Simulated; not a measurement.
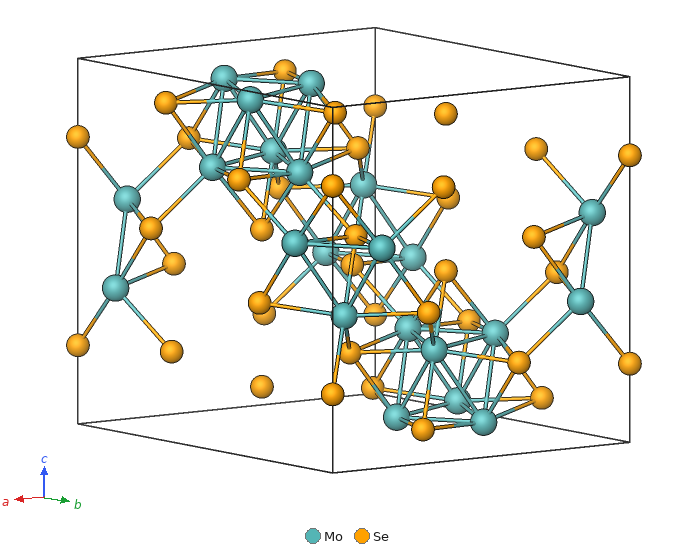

A ball-and-stick rendering, viewed from a general direction. The edges of the conventional unit cell are marked. Some atoms of the next cells are drawn as well.

- Chemical formula Mo3Se4.
- The lattice is rhombohedral (trigonal R) and the space group R-3 (No. 148).
- Content of the cell: 18 Mo, 24 Se (Z = 6).
- By contacts within bonding range, the coordination numbers are Mo 9 and Se 3 to 4 (mean 3.8). Not all metal-metal contacts are counted.

Source of the structure: a structure as deposited in the Crystallography Open Database. The atoms were relaxed in a fixed cell with the program, DFT r2SCAN, scalar-relativistic, plane waves, PAW.

Run time: the r2SCAN relaxation behind this needed 4.2 min of wall time on 4 threads of Intel Xeon Platinum 8259CL (Skylake/Cascade Lake). Shared host; development build.
